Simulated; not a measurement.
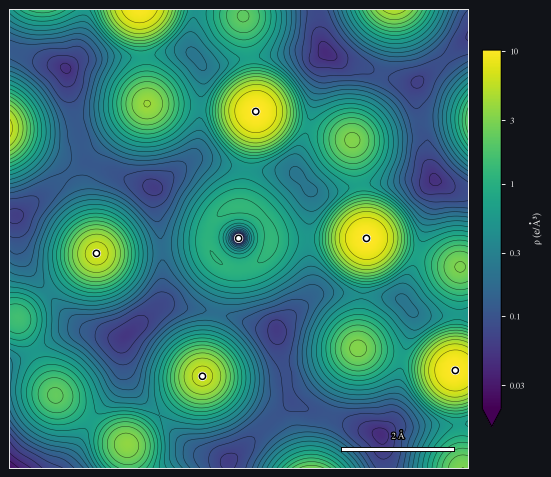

A point defect in TiO2, in a 54-site supercell (relaxed): valence pseudo-density, on a plane through the defect site (centre) and two of its neighbours; periodic copies of the defect may show near the edges. Circles mark nuclei.

Host space group P1; k mesh 2×1×2, Gaussian smearing of 0.05 eV; spin-polarised. The host cell comes from a database of computed structures, not from a measurement. Periodic copies of the defect are only 7.2 Å apart, so its states may overlap. The defect started at one place with small seeded moments; other sites and spin states weren't tried.

Computed with DFT PBE, scalar-relativistic, plane waves, PAW.

### Which defect is it: a titanium vacancy, interstitial Li or S on an oxygen site?

S on an oxygen site: the site holds an atom whose density differs from that of its host twins. Counted by group, the number of valence electrons is unchanged (the map also holds the semicore shells that the PAW files keep).

Run times: 50 s (neutral defect) and 2.4 s (perfect supercell), on 8 threads of AMD EPYC 9R45 96-Core Processor (Zen 5) (shared host).
